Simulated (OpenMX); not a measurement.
**Energy of CaSe along an even scaling of the cell**

System: CaSe (Fm-3m, 2 atoms in the cell).
Method: Kohn-Sham DFT of a periodic cell, PBE, OpenMX 2013 PBE set, no spin polarisation (OpenMX 3.8.5).

The 7 runs differ only in the geometry, by an even scaling of the cell at fixed fractional positions. The structure derives from an entry of the Crystallography Open Database.

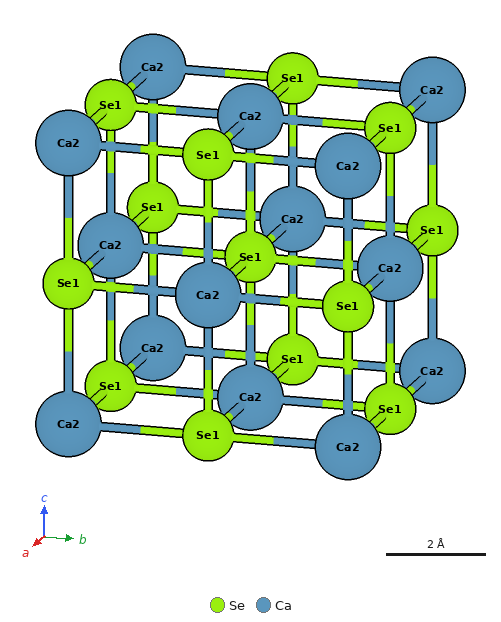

Figure 1. The structure of run 4 (ball-and-stick view of the cell 4 times as large as that of the calculation, set on its symmetry axes, seen slightly off an axis; atoms are numbered from 1 in the order of the input).

## Input of run 4
```
System.CurrrentDirectory             ./
System.Name                          CaSe
DATA.PATH                            ./DFT_DATA13
level.of.stdout                      1
level.of.fileout                     0
Species.Number                       2
<Definition.of.Atomic.Species
  Se  Se7.0-s3p2d2           Se_PBE13
  Ca  Ca9.0-s3p2d1           Ca_PBE13
Definition.of.Atomic.Species>

Atoms.Number                         2
Atoms.SpeciesAndCoordinates.Unit     FRAC
<Atoms.SpeciesAndCoordinates
    1  Se    0.5000000000    0.5000000000    0.5000000000   3.000  3.000
    2  Ca    0.0000000000    0.0000000000    0.0000000000   5.000  5.000
Atoms.SpeciesAndCoordinates>

Atoms.UnitVectors.Unit               Ang
<Atoms.UnitVectors
     0.0000000000    2.9560000000    2.9560000000
     2.9560000000    0.0000000000    2.9560000000
     2.9560000000    2.9560000000    0.0000000000
Atoms.UnitVectors>

scf.XcType                           GGA-PBE
scf.SpinPolarization                 off
scf.ElectronicTemperature            580.226
scf.energycutoff                     260.0
scf.maxIter                          100
scf.EigenvalueSolver                 band
scf.Kgrid                            9 9 9
scf.Mixing.Type                      rmm-diisk
scf.Init.Mixing.Weight               0.05
scf.Min.Mixing.Weight                0.001
scf.Max.Mixing.Weight                0.3
scf.Mixing.History                   25
scf.Mixing.StartPulay                8
scf.criterion                        1.0e-8
scf.stress.tensor                    on
MD.Type                              nomd
```

Command:
```bash
openmx CaSe.dat -nt 1 > CaSe.std
```

Run 2 has the same physical settings and fractional positions; its lattice vectors (Å) are:
```
   0.000000    2.916049    2.916049
   2.916049    0.000000    2.916049
   2.916049    2.916049    0.000000
```

## Results, with one run withheld

```csv
run,volume per atom (Å³),"free energy per atom, from the lowest run given (meV)",gap on the mesh (eV)
1,24.280,36.34,1.80
2,24.796,?,?
3,25.313,10.75,1.91
4,25.829,3.98,1.96
5,26.346,0.45,2.01
6,26.863,0.00,2.05
7,27.379,2.43,2.09
```

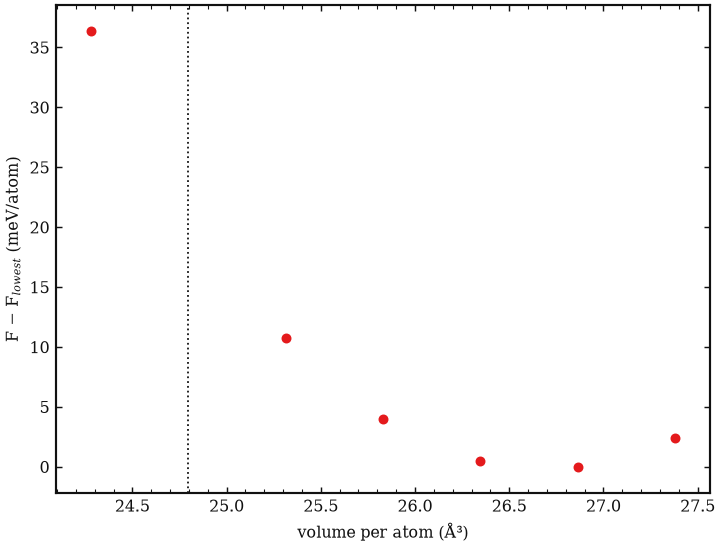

Figure 2. Free energy per atom of the runs given; the dotted line marks run 2.

What should run 2 give?

A cubic polynomial in V^(−2/3) (the Birch–Murnaghan form), fitted to the 6 runs given, misses them by at most 0.06 meV per atom. With x = V^(−2/3) − 0.11404 Å⁻², it reads F = 2.6767 + 2793.3 x + 6.9351e+05 x² + 1.1456e+06 x³ (meV per atom). At run 2 it gives 21.47 meV per atom, and the run itself gives 21.45. The fit has its minimum at 26.674 Å³ per atom, where V d²F/dV² gives 46 GPa: the bulk modulus at this level, since symmetry fixes the shape and the positions. The gap on the mesh goes, without turning, from 1.80 eV in run 1 to 2.09 eV in run 7; run 2 has 1.86 eV. These are gaps of this functional on this mesh, which can miss the band edges; they aren't the measured gap.

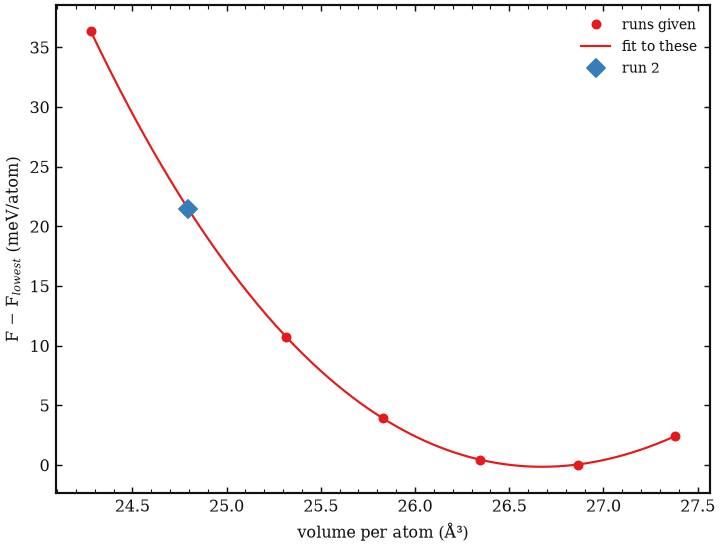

Figure 3. The fit and the withheld run.

## Some lines of the output (run 2)
```
[...]
  Cell_Volume =    334.665562484465 (Bohr^3)
        Total energy (Hartree) at MD = 1
   kloop=0
   kloop=1
   kloop=364
```

Notes: With a small basis of atomic orbitals these values can differ much from converged plane-wave results.

Run times: 7 timed runs behind this (PBE single point; inputs of 2 atoms) took 79 s to 1.7 min of wall time each (median 92 s), on one thread of Arm Neoverse N1. The hosts were shared, so the times are rough.
